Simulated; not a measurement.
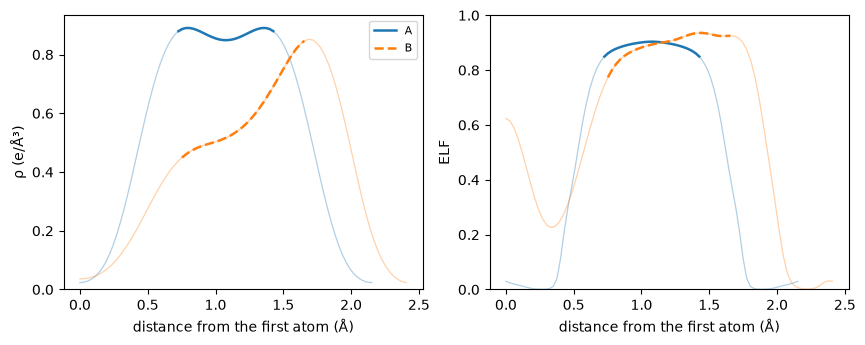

SiP2. Valence pseudo-density and ELF along straight lines between neighbouring atoms. Thin, pale parts lie inside the atomic spheres.

Space group Pa-3.

The calculation used DFT r2SCAN, scalar-relativistic, plane waves, PAW.

Core electrons are frozen (PAW), and the valence fields are smoothed inside the atomic spheres.

Which curve belongs to which contact (P–P and Si–P)? The first atom named is at distance zero.

Curve A: P–P (2.15 Å): the density is about 0.85 e/Å³ at the midpoint; the ELF peaks at about 0.90 between the atoms. Curve B: Si–P (2.41 Å): ρ is about 0.55 e/Å³ halfway; the ELF peaks at about 0.95 between the atoms.

Time and hardware: the r2SCAN cell relaxation behind this (12 atoms in its input) took 12 s of wall time on 8 threads (processor not recorded). The program was a development build.
